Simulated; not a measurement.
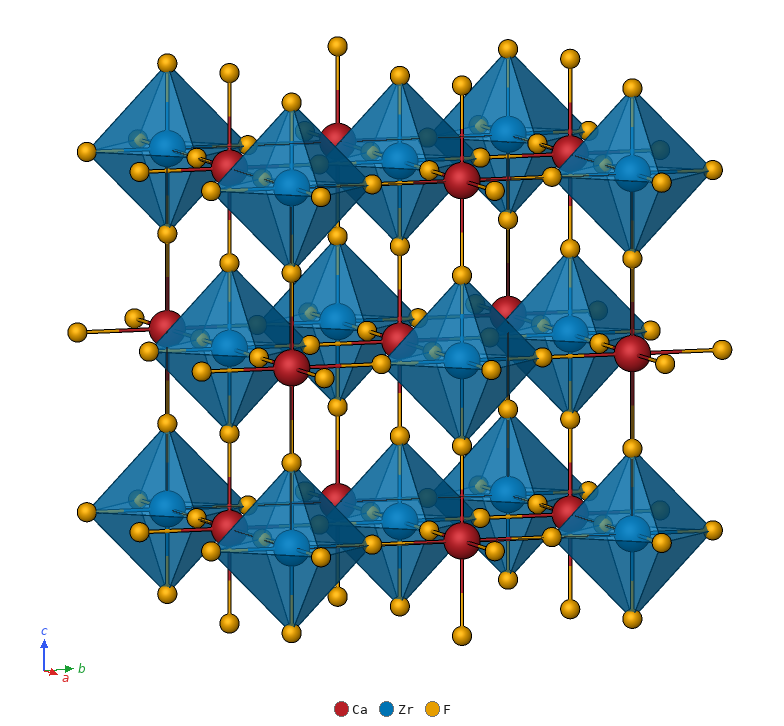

View slightly off an axis, drawn as a polyhedral model. Lines trace the edges of the conventional unit cell. Some neighbours outside the box are added.

The box has a = 8.537 Å, b = 8.537 Å, c = 8.537 Å, α = 90.00°, β = 90.00°, γ = 90.00°.

Bond cut-offs: Ca–F up to 2.84 Å, F–Zr up to 2.54 Å (cut-off distances).

The composition is CaZrF6.

> Lattice type?

Face-centred cubic.

> What is the coordination of F?

Each F has one Ca and one Zr in a nearly linear arrangement (about 2.3 Å to Ca, 2.0 Å to Zr).

> Describe the bonded network.

With all bonds counted the structure is a three-dimensional framework. Leaving out the bonds to Ca, what remains is separate ZrF6 groups.

The structure comes from a structure listed in the Materials Project. Earlier steps of the study may have refined or changed the cell and positions. It was run through an electronic-structure code as a DFT input.

The PBEsol single point behind this (16 atoms in its input) took 3.5 s of wall time on 4 threads of Arm Neoverse N1, with a peak memory of 0.63 GiB. The host was shared, and the program was a development build.
